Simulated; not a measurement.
## Run report: Ta2N, single-point calculation

The run: single-point calculation of Ta2N (P3m1, 3 atoms in the cell). Method and program: DFT, PBE, plane waves, PAW, spin-polarised.

The structure derives from a Materials Project entry. Some settings of this run were made unusual or wrong on purpose. Figures and captions count atoms from 1; the log counts them from 0 in places.

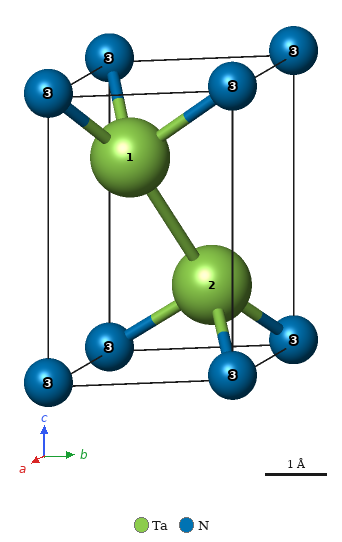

Figure 1. The structure (ball-and-stick view of the cell of the calculation, seen slightly off an axis; atoms are numbered from 1 in the order of the input). An atom can appear more than once, as a periodic image. Near neighbours in the periodic cell (some may lie outside the picture): Ta has 3 N at 2.14 to 2.23 Å and 12 Ta at 2.99 to 3.10 Å; N has 6 Ta at 2.14 to 2.23 Å.

Input file:
```yaml
crystal:
  lattice:
    - [3.1011400595, 0.0, 0.0]
    - [-1.5505700297, 2.6856660722, 0.0]
    - [0.0, 0.0, 4.8818900388]
  atoms:
    - { symbol: Ta, position: [0.6666666667, 0.3333333333, 0.7443104189] }
    - { symbol: Ta, position: [0.3333333333, 0.6666666667, 0.2545003537] }
    - { symbol: "N", position: [0.0, 0.0, 0.0153629024] }
basis:
  ecutwfc: 420
kpoints:
  mp_grid: { grid: [18, 18, 10] }
hamiltonian:
  xc: pbe
scf:
  occupations: { method: gaussian, width: 0.15 }
  max_iter: 100
output:
  forces: true
  eigenvalues: true
  stress: true
magnetization:
  spin_polarized: true
  initial_magnetization: 7
```

Run as:
```bash
dft run input.yaml --threads 2 --pin off --max-ram 5120MiB --backend cpu --events-out ev --progress --plain --runs-dir out
```

Log:
```
Engine: dft, x86_64-unknown-linux-gnu
Pseudopotentials: kind: paw
Pseudopotential: Ta, paw, valence charge 13, recommended cutoff 420 eV (normal), Ta.paw
Pseudopotential: N, paw, valence charge 5, recommended cutoff 420 eV (normal), N.paw
Functional definition: PBE
  parameter kappa = 0.804
  parameter beta = 0.06672455060314922
  exchange = pbe_x(kappa = kappa, mu = beta*pi^2/3)
  correlation = pbe_c(beta = beta)
Crystal: 3 atoms, lattice volume = 40.659 Å³
Basis set: ecut = 420 eV, 773 PW (Γ), exchange–correlation on 48×48×72 points (8 copies of the dense FFT grid, shifted against one another)
Bands: 23, of which v1, the nominal top of the filled ones, is band 16 counted from 1 (15 counted from 0)
Symmetry: 6 space group operations
Space group: P3m1 (ITA 156), of the structure as read, at distance tolerance 3.4e-5 Å
Magnetic group: BNS 156.49 (UNI 1279), of the structure as read, at distance tolerance 3.4e-5 Å
k-points: 330 of 3240 (time reversal used)
Non-local potential: Ta, projectors of the file, l = 0: 3, l = 1: 2, l = 2: 2, l = 3: 1
Non-local potential: N, projectors of the file, l = 0: 2, l = 1: 2, l = 2: 1
PAW form: soft (Blöchl's): semilocal exchange-correlation on the pseudo side does not see the compensation charge
PAW one-centre angular grid: Ta, 590 points (default); XC on 64 Gauss nodes
PAW one-centre angular grid: N, 110 points (default); XC on 64 Gauss nodes
Initial density: superposition of atomic densities (chi_scale 0.1, normalization cell, long waves kept (reshape's long-wave potential 0.06 eV rms))
Starting moments: Σ|m| = 7 μB on 3 of 3 sites
Initial wavefunctions: pseudopotential atomic-orbital guess
Functional: x = pbe(κ = 0.804, μ = 0.2195149727645171), c = pbe(β = 0.06672455060314922)
SCF iter   1: F=—  HF=-20236.737079 eV  |F-HF|=—  |Δ(HF+E_count)|=         —  Δρ=8.03e-2 (↑8.03e-2 ↓3.39e-2)  dr2=3.47e0  dr2_m=1.12e0  M=7.000 μB ∫|m|=7.000 μB  β_m=0.30  ethr=3.10e-3  ⟨swp⟩=5.1  Hψ=64612  notcnv=0
Mixer restart at iter 1: flushing history
preconditioner: auto → Kerker (q_TF=auto, 2.608 Å⁻¹)  [metal: Δε(μ)=0.004 eV  Ē_g=10.252 eV  σ=0.150 eV  W_gap=0.01  n_scr=10 (ndim 8)  ℏωp=22.6 eV  f_vac=0.000  D(μ)=2.83/eV (n_scr^D=34)]
spin=Collinear: Kerker preconditioning applied to the charge; magnetization (m = ρ↑ − ρ↓) channel mixes plain (no charge-response kernel on spin).
SCF iter   2: F=—  HF=-20250.667014 eV  |F-HF|=—  |Δ(HF+E_count)|=         —  Δρ=1.20e-1 (↑1.20e-1 ↓9.53e-2)  dr2=3.75e0  dr2_m=4.11e0  M=0.554 μB ∫|m|=0.577 μB  β_m=0.30  ethr=3.10e-3  ⟨swp⟩=2.0  Hψ=24041  notcnv=0  defer=614
Mixer restart at iter 2: flushing history
SCF iter   3: F=—  HF=-20250.300237 eV  |F-HF|=—  |Δ(HF+E_count)|=   3.67e-1  Δρ=8.43e-2 (↑8.43e-2 ↓7.10e-2)  dr2=2.06e0  dr2_m=2.12e0  M=0.403 μB ∫|m|=0.423 μB  β_m=0.65  ethr=3.10e-3  ⟨swp⟩=2.0  Hψ=20311  notcnv=0  defer=616
SCF iter   4: F=—  HF=-20250.845330 eV  |F-HF|=—  |Δ(HF+E_count)|=   5.45e-1  Δρ=8.52e-3 (↑8.20e-3 ↓8.52e-3)  dr2=1.28e-1  dr2_m=2.61e-3  M=0.022 μB ∫|m|=0.031 μB  β_m=0.82  ethr=3.10e-3  ⟨swp⟩=3.0  Hψ=29963  notcnv=0  defer=1117
SCF iter   5: F=—  HF=-20250.872913 eV  |F-HF|=—  |Δ(HF+E_count)|=   2.76e-2  Δρ=2.48e-3 (↑2.16e-3 ↓2.48e-3)  dr2=5.10e-3  dr2_m=5.34e-5  M=0.000 μB ∫|m|=0.003 μB  β_m=0.91  ethr=4.12e-4  ⟨swp⟩=2.0  Hψ=24024  notcnv=0  defer=1116
SCF iter   6: F=—  HF=-20250.875994 eV  |F-HF|=—  |Δ(HF+E_count)|=   3.08e-3  Δρ=3.92e-4 (↑3.74e-4 ↓3.92e-4)  dr2=5.18e-4  dr2_m=1.26e-6  M=-0.000 μB ∫|m|=0.000 μB  β_m=0.96  ethr=1.65e-5  ⟨swp⟩=2.0  Hψ=23425  notcnv=0  defer=1071
SCF iter   7: F=—  HF=-20250.876169 eV  |F-HF|=—  |Δ(HF+E_count)|=   1.75e-4  Δρ=1.90e-4 (↑1.82e-4 ↓1.90e-4)  dr2=1.71e-4  dr2_m=3.91e-7  M=-0.000 μB ∫|m|=0.000 μB  β_m=0.98  ethr=1.67e-6  ⟨swp⟩=2.0  Hψ=17457  notcnv=0  defer=1071
SCF iter   8: F=—  HF=-20250.876121 eV  |F-HF|=—  |Δ(HF+E_count)|=   4.75e-5  Δρ=1.11e-4 (↑1.10e-4 ↓1.11e-4)  dr2=2.94e-5  dr2_m=3.38e-9  M=0.000 μB ∫|m|=0.000 μB  β_m=0.93  ethr=5.51e-7  ⟨swp⟩=2.0  Hψ=20022  notcnv=0  defer=1071
SCF iter   9: F=—  HF=-20250.876147 eV  |F-HF|=—  |Δ(HF+E_count)|=   2.54e-5  Δρ=4.69e-5 (↑4.69e-5 ↓4.58e-5)  dr2=9.29e-6  dr2_m=7.32e-10  M=-0.000 μB ∫|m|=0.000 μB  β_m=0.96  ethr=9.47e-8  ⟨swp⟩=2.0  Hψ=19512  notcnv=0  defer=1071
SCF iter  10: F=—  HF=-20250.876146 eV  |F-HF|=—  |Δ(HF+E_count)|=   4.43e-7  Δρ=2.18e-5 (↑1.99e-5 ↓2.18e-5)  dr2=9.71e-7  dr2_m=8.01e-10  M=0.000 μB ∫|m|=0.000 μB  β_m=0.90  ethr=3.00e-8  ⟨swp⟩=2.0  Hψ=18743  notcnv=0  defer=1071
SCF iter  11: F=—  HF=-20250.876147 eV  |F-HF|=—  |Δ(HF+E_count)|=   5.62e-7  Δρ=5.35e-6 (↑5.35e-6 ↓5.19e-6)  dr2=8.53e-8  dr2_m=1.03e-11  M=-0.000 μB ∫|m|=0.000 μB  β_m=0.95  ethr=3.13e-9  ⟨swp⟩=2.0  Hψ=20001  notcnv=0  defer=1071
SCF iter  12: F=-20250.876147 eV  HF=-20250.876147 eV  |F-HF|=3.82e-9  |Δ(HF+E_count)|=   1.60e-8  Δρ=9.61e-7 (↑9.56e-7 ↓9.61e-7)  dr2=4.30e-9  dr2_m=1.30e-12  M=0.000 μB ∫|m|=0.000 μB  ethr=2.75e-10  ⟨swp⟩=8.2  Hψ=61829  notcnv=0
SCF 1 converged in 12 iterations: F = -20250.876147 eV  dr2 = 4.30e-9
  greatest PAW one-centre occupation: 0.999 electrons in one spin orbital (limit 2), on the Ta atom at site 1 (counted from 0), in its partial waves of l = 0
```

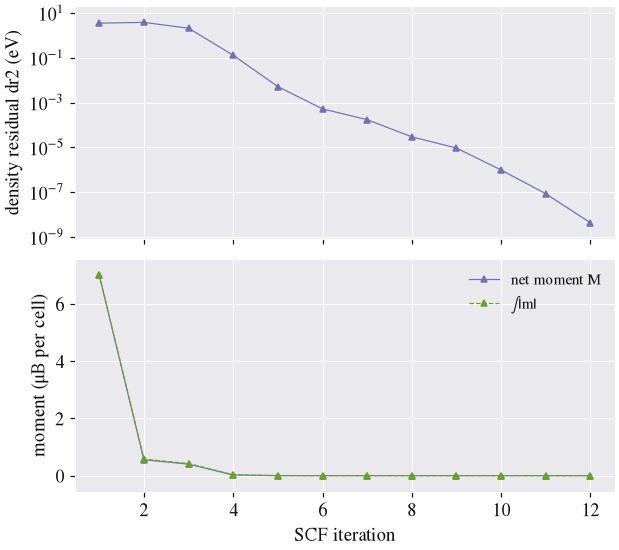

Figure 2. Convergence of the self-consistent field: density residual dr2 and magnetic moment against the SCF iteration. The residual falls almost steadily, with no more than small rises. The net moment goes from 7.0 to 0.0 μB per cell, and ∫|m| falls to zero.

```
WARN: the starting moments were not kept: the SCF closed with an absolute magnetisation of 7.5e-7 μB, where they sum to 7 μB in size (3 sites). That is at most 0.1 of that sum. Measured as dr2_m measures the in/out step, that magnetisation stands 4.8e-14 eV from none, at or under the dr2_threshold of 1.0e-7 eV: it is no larger than a step whose dr2_m would equal this threshold. The system may hold no moment; this SCF shows only that its start led to no more than that. To try another start: raise the starting moments (crystal.atoms[].spin, magnetization.per_species, magnetization.initial_magnetization, or on a non-collinear deck that types none of these the spinor_matrix: blocks that start its atoms; where the total moment is fixed, keep their sum and leave initial_magnetization as it is; typed ones take the place of any that the run laid by itself, positive ones on a crystal's lanthanoids without a Hubbard term where scf.initial_density.shell_occupations: [] is typed) or, if the notice of its spin-set hold's release reads "site moments contracting" or "site moments show no strong build", lengthen the hold (scf.mixing.spin_hold: { on: { confirm: 4 } }). Each may lead to a state that holds a moment. A second SCF, from the converged charge density, with the starting moments and any scf.initial_density.shell_occupations laid on it anew, would have followed, and was not run: the deck does not ask for one (magnetization.retry_lost_moments is false, the default). To let it run, set magnetization.retry_lost_moments: true and run the deck again, where that key's refused combinations let it; where memory then withholds it, that run's warning says so.
SCF converged after 12 iterations
Magnetization: 0.0000 μB (15.5000 up, 15.5000 down)
Absolute magnetization: 0.0000 μB (∫|ρ↑−ρ↓|, with the PAW one-centre terms)
Spin contamination: 0.0000 ħ² per cell (⟨S²⟩ above its minimum at these occupations)
Per-site moments (μB) at R_I (Å): [(8.334671121847707e-8, 0.9183732608786279), (5.357392734777188e-8, 0.8816903998406382), (-3.570468489367856e-8, 0.8816903998406382)]
Free energy (F): -20250.876147 eV
Harris-Foulkes:  -20250.876147 eV  (|F-HF|=3.82e-9)
Internal energy: -20250.861957 eV  (E = F + TS)
E sigma→0 (E₀):  -20250.869052 eV
Entropy (-TS):   -0.014190 eV (-4.730 meV/atom)
Fermi energy:    19.691585 eV
--- Per-component energies (eV) ---
  E_band       = -177.063314
  E_kinetic    = 864.610981
  E_local      = -1243.357879  (includes V_loc(G=0)·N_el)
  E_nonlocal   = 73.623576
  E_hartree    = 429.793794
  E_xc         = -498.187598
  E_vxc        = -486.112466  (∫ρ·V_xc dr)
  E_paw        = -16920.639964  (= ΣΔE_a)
  E_vpaw       = -245.415651  (= ΣTr[D̂ρ^β])
  E_aug_tail   = 0.000397  (compensation charges beyond the density's cutoff)
  E_ewald      = -2956.705265
  E_smearing   = -0.014190  (= −TS)
  E_closure    = 0.000000  (closes the sum)
  Σ components = -20250.876147   (vs F -20250.876147, Δ=0.00e0)
--- Forces (eV/Å), atoms counted from 1 ---
  atom   1  Ta     0.00000000     0.00000000     0.56063876
  atom   2  Ta     0.00000000    -0.00000000     0.59071041
  atom   3  N     -0.00000000     0.00000000    -1.15128450
  max |Σ_I F_I| component: 6.47e-5 eV/Å
--- Stress (GPa, compression-positive) ---
        0.748408       0.000000       0.000000
        0.000000       0.748408       0.000000
        0.000000       0.000000       0.198294
  P = ⅓ Tr σ = 0.5650 GPa (5.650 kbar)
--- Band table (eV; the first three rows and the last of 660) ---
  k-point 0 ↑: bands = ["-48.8907", "-48.8100", "-15.9362", "-15.2019", "-15.2019", "-15.0770", "-15.0770", "-14.9722", "2.2552", "11.2747", "13.6429", "13.6429", "14.7120", "18.8506", "19.4818", "19.4818", "20.0323", "20.0323", "20.1437", "20.8839", "20.8839", "24.6110", "26.4578"]
  k-point 1 ↑: bands = ["-48.8890", "-48.8118", "-15.9144", "-15.1991", "-15.1991", "-15.0799", "-15.0799", "-14.9976", "2.2757", "11.2064", "13.6253", "13.6253", "14.8421", "18.6740", "19.3645", "19.3645", "20.1080", "20.1080", "20.3354", "21.0907", "21.0907", "24.2228", "26.2262"]
  k-point 2 ↑: bands = ["-48.8839", "-48.8169", "-15.8506", "-15.1909", "-15.1909", "-15.0882", "-15.0882", "-15.0706", "2.3301", "11.0390", "13.5807", "13.5807", "15.1963", "18.3128", "19.0993", "19.0993", "20.4223", "20.4223", "20.7185", "21.5096", "21.5096", "23.3899", "25.6116"]
  k-point 329 ↓: bands = ["-48.8215", "-48.7952", "-15.7468", "-15.7139", "-15.6279", "-15.5512", "-15.1503", "-15.1246", "3.1960", "11.9439", "12.1435", "13.3086", "17.2274", "17.7184", "17.8272", "20.2503", "20.3374", "20.6881", "23.6906", "23.7254", "24.9577", "25.5414", "26.9245"]
```

What the run reported:

| quantity | value |
| --- | --- |
| outcome | converged |
| space group (tolerance 0.01 Å) | P3m1 (156) |
| electrons treated | 31 |
| free energy | −20250.8761 eV |
| Fermi energy | 19.692 eV |
| gap on the k-point mesh | none (metallic) |
| net moment of the cell | 0.00 μB |
| integrated absolute moment | 0.00 μB |
| pressure | 0.57 GPa |
| largest force (length of the vector) | 1.151 eV/Å |
| hardware | 2 threads of AMD EPYC (Zen 5), 32 GiB of memory available, shared host |
| wall time | 12 s (CPU time 24 s) |
| peak memory | 0.85 GiB |

Notes:

A setting was made wrong on purpose: a spin that needn't suit the system (`magnetization`). It hardly changed the energy here: the run converged to that of the sound run within 1 meV per atom. The program warns: starting moments were lost or changed.
